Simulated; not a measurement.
# Energy of Ru along a shift of atoms along one path

System: Ru (P2₁/m, 2 atoms in the cell).
Method: DFT PBEsol, scalar-relativistic, plane waves, PAW, no spin polarisation.

The 5 runs differ only in the geometry, by a shift of atoms along one path in a fixed cell. The shift s is measured from run 3: Ru1 moves along the Cartesian direction (0.00, 1.00, 0.00). The structure derives from an entry of the Crystallography Open Database.

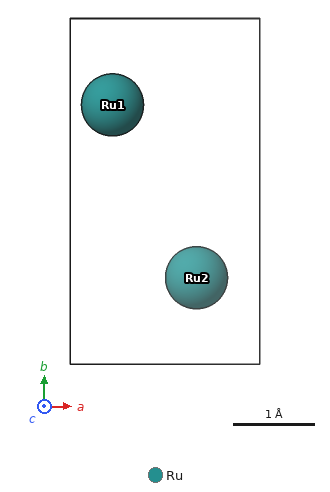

Figure 1. The structure of run 3 (ball-and-stick view of the cell of the calculation, set on other vectors, along the c axis; atoms are numbered from 1 in the order of the input). An atom can appear more than once, as a periodic image.

### Input of run 3
```yaml
crystal:
  lattice:
    - [2.7057993342, 0.0, 0.0]
    - [-1.3528996671, 2.343290961, 0.0]
    - [0.0, 0.0, 4.2819]
  atoms:
    - { symbol: Ru, position: [0.2224603664, 0.6666666667, 0.25] }
    - { symbol: Ru, position: [0.6666666667, 0.3333333333, 0.75] }
basis:
  ecutwfc: 420
kpoints:
  mp_grid: { grid: [24, 24, 12] }
hamiltonian:
  xc: pbesol
scf:
  occupations: { method: gaussian, width: 0.15 }
output:
  forces: true
  stress: true
  eigenvalues: true
```

Command:
```bash
dft run input.yaml --threads 1 --pin off --max-ram 2560MiB --backend cpu --events-out ev --progress --plain --runs-dir out
```

Lattice vectors (Å) and fractional positions of run 3:
```
   2.705799    0.000000    0.000000
  -1.352900    2.343291    0.000000
   0.000000    0.000000    4.281900
Ru  0.222460  0.666667  0.250000
Ru  0.666667  0.333333  0.750000
```

Run 4 differs from it as follows:
```diff
-    - { symbol: Ru, position: [0.2224603664, 0.6666666667, 0.25] }
+    - { symbol: Ru, position: [0.2544666351, 0.7306792039, 0.25] }
```

### Results, with one run withheld

```tsv
run	shift s of Ru1 (Å)	free energy per atom, from the lowest run given (meV)	pressure (GPa)	force along the path (eV/Å)
1	−0.3000	125.22	2.43	1.804
2	−0.1500	24.37	−0.59	0.842
3	0.0000	0.00	−2.04	−0.186
4	0.1500	?	?	?
5	0.3000	155.73	1.12	−1.681
```

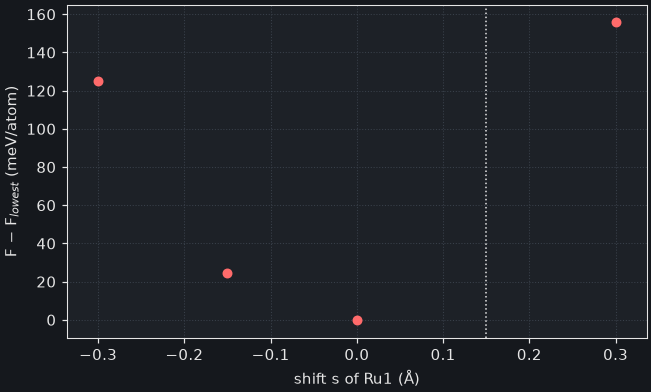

Figure 2. Free energy per atom of the runs given; the dotted line marks run 4.

Fit the runs given and predict run 4.

A quadratic polynomial in the coordinate, fitted to the 4 runs given, misses them by at most 1.82 meV per atom. With x = s + 0.0375, it reads F = −1.113 − 65.645 x + 1573.4 x² (meV per atom). At run 4 it gives 41.89 meV per atom, and the run itself gives 49.49. The slope of the fit gives a force −dF/ds of −1.049 eV/Å along the path (summed over the atoms that move), and the printed forces give −1.091 eV/Å. The fit has its minimum at s = −0.0166 Å. The fit misses that run by 7.60 meV per atom.

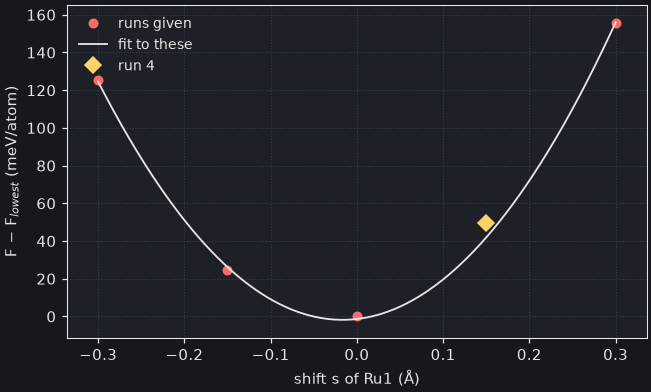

Figure 3. The fit and the withheld run.

### Output, shortened to warnings, some set-up lines, iterations and results (run 4)
```
Basis set: ecut = 420 eV, 537 PW (Γ), exchange–correlation on 40×40×60 points (8 copies of the dense FFT grid, shifted against one another)
Symmetry: 4 space group operations
k-points: 2030 of 6912
Initial density: superposition of atomic densities (neutral atoms: chi_scale 0, normalization atom), corrected by the library's trained network
[...]
SCF iter   1: F=—  HF=-11632.603281 eV  |F-HF|=—  |Δ(HF+E_count)|=         —  Δρ=1.09e-2  dr2=2.06e-2  ethr=1.77e-3  ⟨swp⟩=5.0  Hψ=157421  notcnv=0
SCF iter   2: F=—  HF=-11632.599520 eV  |F-HF|=—  |Δ(HF+E_count)|=   3.76e-3  Δρ=5.55e-3  dr2=5.09e-3  ethr=6.44e-5  ⟨swp⟩=2.6  Hψ=72647  notcnv=0
SCF iter   3: F=—  HF=-11632.598339 eV  |F-HF|=—  |Δ(HF+E_count)|=   1.18e-3  Δρ=3.95e-4  dr2=1.17e-5  ethr=1.59e-5  ⟨swp⟩=2.1  Hψ=58683  notcnv=0
SCF iter   4: F=—  HF=-11632.598333 eV  |F-HF|=—  |Δ(HF+E_count)|=   6.13e-6  Δρ=1.09e-4  dr2=1.94e-6  ethr=3.66e-8  ⟨swp⟩=2.0  Hψ=73135  notcnv=0
SCF iter   5: F=-11632.598332 eV  HF=-11632.598332 eV  |F-HF|=2.43e-8  |Δ(HF+E_count)|=   5.73e-7  Δρ=2.11e-5  dr2=4.57e-8  ethr=6.06e-9  ⟨swp⟩=2.7  Hψ=72583  notcnv=0
SCF iter   6: F=-11632.598332 eV  HF=-11632.598332 eV  |F-HF|=5.75e-10  |Δ(HF+E_count)|=   1.25e-8  Δρ=4.26e-6  dr2=2.20e-9  ethr=1.43e-10  ⟨swp⟩=2.4  Hψ=158426  notcnv=0
SCF 1 converged in 6 iterations: F = -11632.598332 eV  dr2 = 2.20e-9
SCF converged after 6 iterations
Free energy (F): -11632.598332 eV
Harris-Foulkes:  -11632.598332 eV  (|F-HF|=5.75e-10)
Internal energy: -11632.576607 eV  (E = F + TS)
E sigma→0 (E₀):  -11632.587469 eV
Entropy (-TS):   -0.021726 eV (-10.863 meV/atom)
Fermi energy:    23.463480 eV
--- Per-component energies (eV) ---
  E_band       = -109.044520
  E_kinetic    = 1028.966988
  E_local      = -2524.680723  (includes V_loc(G=0)·N_el)
  E_nonlocal   = 690.061087
  E_hartree    = 809.613546
  E_xc         = -379.121535
  E_vxc        = -477.594485  (∫ρ·V_xc dr)
  E_paw        = -6799.032229  (= ΣΔE_a)
  E_vpaw       = -445.026427  (= ΣTr[D̂ρ^β])
  E_aug_tail   = -0.000393  (compensation charges beyond the density's cutoff)
  E_ewald      = -4458.889939
  E_core_change = 0.506592  (= ΣΔE_core)
  E_smearing   = -0.021726  (= −TS)
  E_closure    = 0.000000  (closes the sum)
  Σ components = -11632.598332   (vs F -11632.598332, Δ=0.00e0)
--- Forces (eV/Å), atoms counted from 1 ---
  atom   1  Ru     2.09119860    -1.09128595     0.00000000
  atom   2  Ru    -2.09119860     1.09128595     0.00000000
  max |Σ_I F_I| component: 4.44e-16 eV/Å
--- Stress (GPa, compression-positive) ---
       -7.592273       5.507941       0.000000
        5.507941      -1.866319       0.000000
        0.000000       0.000000       4.987516
  P = ⅓ Tr σ = -1.4904 GPa (-14.904 kbar)
```

Cost: 5 timed runs behind this (PBEsol single point; inputs of 2 atoms) needed 75 s to 1.7 min of wall time each (median 90 s), on one thread of Intel Xeon at 2.5 GHz (Skylake/Cascade Lake). The hosts were shared, so the times are rough. The program was a development build.
